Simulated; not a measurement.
System: ZnGeAs₂, space group I-42d, 8 atoms in the cell.

```cif
data_structure
_symmetry_space_group_name_H-M 'P 1'
_symmetry_Int_Tables_number 1
_cell_length_a 6.8888
_cell_length_b 6.8888
_cell_length_c 6.8888
_cell_angle_alpha 131.370
_cell_angle_beta 131.370
_cell_angle_gamma 71.226
_cell_volume 180.23
loop_
_atom_site_label
_atom_site_type_symbol
_atom_site_fract_x
_atom_site_fract_y
_atom_site_fract_z
_atom_site_occupancy
Zn1 Zn 0.00000 0.00000 0.00000 1
Zn2 Zn 0.75000 0.25000 0.50000 1
Ge1 Ge 0.50000 0.50000 0.00000 1
Ge2 Ge 0.25000 0.75000 0.50000 1
As1 As 0.62395 0.62500 0.49895 1
As2 As 0.37500 0.87395 0.99895 1
As3 As 0.87500 0.37605 0.00105 1
As4 As 0.12605 0.12500 0.50105 1
```

Computed with an electronic-structure code: DFT, HSE06, plane waves, PAW, no spin polarisation, 4×4×4 k mesh.

Predict the main features of the density of states.

There is a gap; over the k points computed it is 1.04 eV (direct among those points). Within the window shown, the tallest peak of the filled states lies 8.8 eV under the valence-band top, at about 35 states per eV and cell.

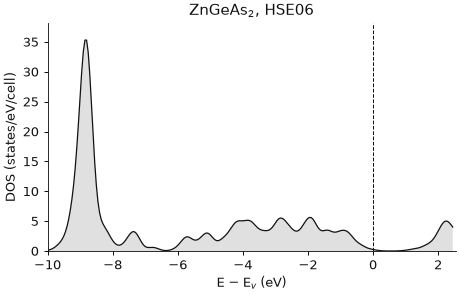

Density of states. Energies are counted from the top of the valence band. The curve is built from the levels of the k mesh with Gaussians 0.4 eV wide, which also blur the band edges.

The HSE06 single point behind this (8 atoms in its input) took 2.5 min on one NVIDIA H100 GPU, with 2 threads of AMD EPYC 7R13 (Zen 3). The host was shared with other jobs. The program was a development build.
